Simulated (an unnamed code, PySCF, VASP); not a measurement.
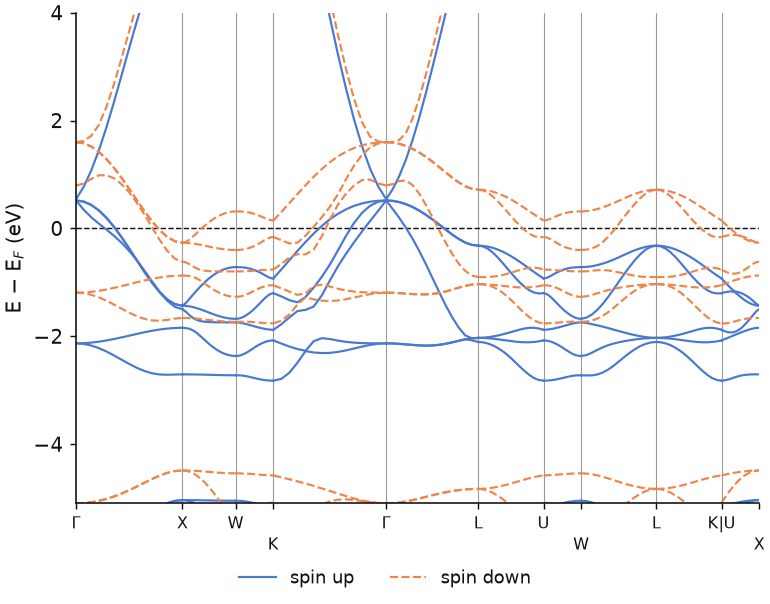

Band structure. Energies are counted from the Fermi level.

### Which system does the plot belong to?
A. zincblende ZnSe, space group F-43m, 2 atoms in the primitive cell (cubic a = 5.668 Å); PBEsol
B. LaN, space group P4/nmm, 4 atoms in the cell (a = 4.458 Å, c = 3.756 Å (tetragonal axes)); PBEsol
C. zincblende NiO, space group F-43m (No. 216), 2 atoms in the primitive cell (cubic a = 4.481 Å); LDA

C. A metal: 3 spin-up and 3 spin-down bands cross the Fermi level along this path. Bands cross the Fermi level on Γ–X, X–W, K–Γ, Γ–L, L–U, W–L, L–K and U–X, and not on W–K and U–W. At W the nearest levels lie 0.40 eV below and 0.31 eV above the Fermi level. A face-centred cubic lattice: the path Γ–X–W–K–Γ–L–U–W–L–K|U–X runs through the special points of its Brillouin zone.

VASP 6.6.1; LDA, VASP PAW LDA potentials, release 64 (Ni, O), collinear spin, ferromagnetic start, no spin-orbit coupling, 7×7×7 k mesh, 520 eV cutoff, Fermi-Dirac smearing of 0.05 eV.

A cell with one magnetic atom can't hold antiferromagnetic order, which such compounds often take. Semilocal functionals often make such compounds metallic where correlation or magnetic order opens a gap, which also shifts bond lengths. The k mesh is thin for a metal, so its Fermi level is uncertain. The cell was built by a generator and needn't be a form met in nature.

How long it took:

- VASP: 22 s of wall time on 1 core of an Intel Xeon Platinum 8488C (Sapphire Rapids), started by `mpirun -np 1 vasp_std > vasp.out`.

The time is that of one run on a shared host, so it is rough. VASP's time is the sum of 2 launches, one after the other.
